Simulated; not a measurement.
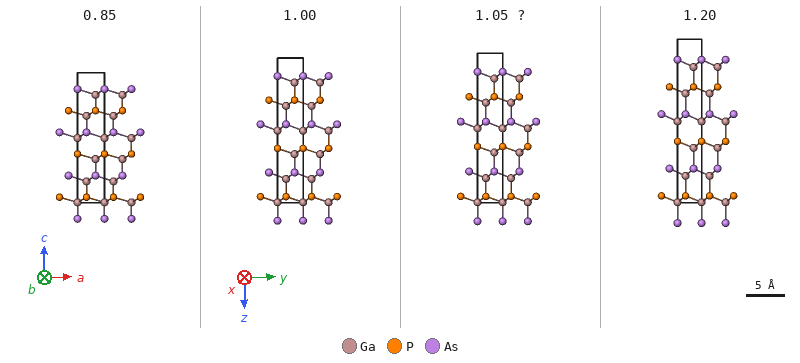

Energy scan for crystalline Ga$_{2}$AsP (R3m), in which the ratio of the cell's length along z to its lengths across, counted as 1 for the reference, is changed at fixed volume (a c/a path), with the atoms kept at their fractional coordinates. x, y and z are the Cartesian axes of the input. Style: ball-and-stick. Shown: the conventional cell (3 times the calculation's cell), repeated 2 × 2 × 1 with one cell outlined, along the b axis. Lengths and directions refer to the drawn axes.

The calculation used DFT r2SCAN, scalar-relativistic, plane waves, PAW. Settings: plane-wave cutoff 500 eV; k-point mesh 12 × 12 × 12; occupations gaussian; smearing width 0.05 eV; no spin polarisation. Energies (free energies at the smearing named) are counted from the cell as listed in its source, which wasn't relaxed.

| axial ratio over its reference value | E − E(ref) (meV/atom) |
| --- | --- |
| 0.85 | 235.6 |
| 0.92 | 58.2 |
| 0.96 | 13.6 |
| 1.00 | 0.0 |
| 1.05 | ? |
| 1.10 | 63.7 |
| 1.20 | 218.1 |

### Fill in the missing row.

A straight line between the two neighbours gives 31.9 meV/atom. A cubic through the four nearest rows (0.96, 1.00, 1.10, 1.20) gives, with Lagrange weights, (−0.2790)(13.6) + (0.8437)(0.0) + (0.4821)(63.7) + (−0.0469)(218.1) = 16.7 meV/atom. The calculation gives 17.2 meV/atom, so the cubic is 0.5 meV/atom too low and the straight line 14.7 meV/atom too high, as the curve bends upwards here.

The whole profile:

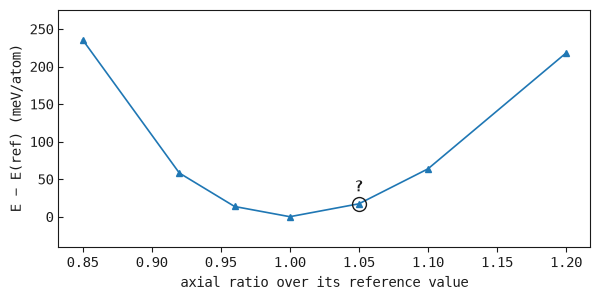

Run times: 7 of the runs behind this (r2SCAN single point; inputs of 4 atoms) took 39 to 60 s of wall time each (median 43 s), on one thread of Intel Xeon 6975P-C (Granite Rapids). Launch command: `dft run input.yaml --threads 1 --pin off --max-ram 2560MiB --backend cpu --events-out ev --progress --plain --runs-dir out`. The hosts were shared, so the times are rough. The program was a development build.
